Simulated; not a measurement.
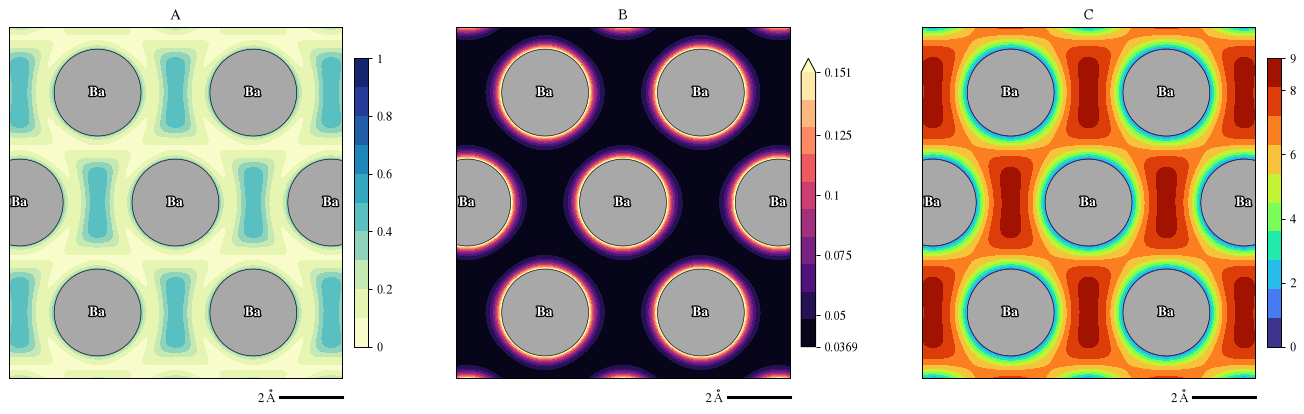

Ba: 3 fields on the (101) plane of the calculation cell, with unlabelled colour scales. Grey discs cover the atomic cores.

Space group I4/mmm; a cell that goes back to a database of computed crystals (as listed there, or changed since), not necessarily the ambient phase.

These are results of DFT PBE, scalar-relativistic, plane waves, PAW, not measurements.

```
CELL_PARAMETERS angstrom
5.02411 0.00000 0.00000
0.00000 5.02411 0.00000
-2.51205 -2.51205 7.51235
ATOMIC_POSITIONS crystal
Ba 0.00000 0.00000 0.00000
Ba 0.33333 0.33333 0.66667
Ba 0.66667 0.66667 0.33333
```

### Match the panels to the quantities (electron localisation function, electrostatic potential energy of an electron and valence pseudo-density).

Panel A: electron localisation function. Panel B: valence pseudo-density. Panel C: electrostatic potential energy of an electron (low next to the atoms, rising into the space between them). From the grid: Ba–Ba (4.35 Å): ρ is about 0.04 e/Å³ halfway; the ELF is about 0.10 at the midpoint: no localised pair shows between them.

Cost: the PBE cell relaxation behind this (3 atoms in its input) needed 38 s on one thread of Arm Neoverse V2, with a peak memory of 0.6 GiB. Launch command: `dft run input.yaml --threads 1 --pin off --max-ram 2560MiB --backend cpu --events-out ev --progress --plain --runs-dir out`. The host was shared with other jobs. The program was a development build.
